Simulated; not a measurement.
System: PbAu2.

Input file:

```
crystal:
  lattice:
    - [0.0, 3.9635, 3.9635]
    - [3.9635, 0.0, 3.9635]
    - [3.9635, 3.9635, 0.0]
  atoms:
    - { symbol: Pb, position: [0.0, 0.0, 0.0] }
    - { symbol: Pb, position: [0.25, 0.25, 0.25] }
    - { symbol: Au, position: [0.625, 0.625, 0.625] }
    - { symbol: Au, position: [0.125, 0.625, 0.625] }
    - { symbol: Au, position: [0.625, 0.625, 0.125] }
    - { symbol: Au, position: [0.625, 0.125, 0.625] }
basis:
  ecutwfc: 420
kpoints:
  mp_grid: { grid: [8, 8, 8] }
hamiltonian:
  xc: lda
scf:
  occupations: { method: gaussian, width: 0.01 }
output:
  forces: true
  stress: true
  eigenvalues: true
  write_density: true
  write_potential: true
  elf: true
  volumetric_format: npy
relax:
  adjacent_minimum: "off"
  f_tol: 0.005
  max_steps: 80
  cell: { stress_tol: 0.05 }
```

Launched as:

```sh
dft run input.yaml --threads 2 --pin off --max-ram 6144MiB --backend cpu --events-out ev --progress --plain --runs-dir out
```

Below, planes, directions and counts refer to the conventional cell (a = 7.88 Å, b = 7.88 Å, c = 7.88 Å, α = 90.00°, β = 90.00°, γ = 90.00°).

The fields are those of the run's last geometry, not of the input's.

Space group Fd-3m.

These are results of DFT LDA, scalar-relativistic, plane waves, PAW, not measurements.

Predict the valence pseudo-density and electron localisation function between the atoms.

Answer. Au–Au (2.79 Å): ρ at the midpoint is about 0.35 e/Å³; the ELF is about 0.25 at the midpoint: no shared electron pair shows on this line.
Pb–Au (3.27 Å): the density is about 0.16 e/Å³ at the midpoint; the ELF is about 0.15 at the midpoint; no shared electron pair shows on this line.
Pb–Pb (3.41 Å): ρ at the midpoint is about 0.12 e/Å³; the ELF is about 0.15 at the midpoint (no shared electron pair shows on this line).

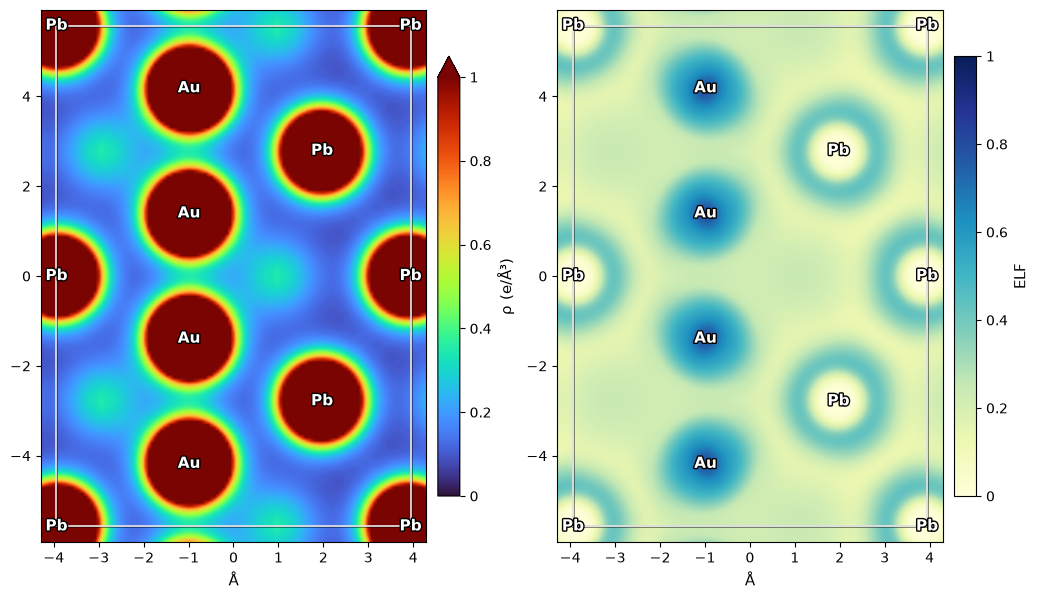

Computed valence pseudo-density and electron localisation function on the (011) plane of the conventional cell, in this order. 

In a PAW calculation such maps are meaningful between the atoms, not at the nuclei.

The LDA cell relaxation behind this (6 atoms in its input) took 11 s of wall time on 2 threads of AMD EPYC 9R45 (Zen 5), with a peak memory of 0.59 GiB. The host was shared, so the time is rough. The program was a development build.
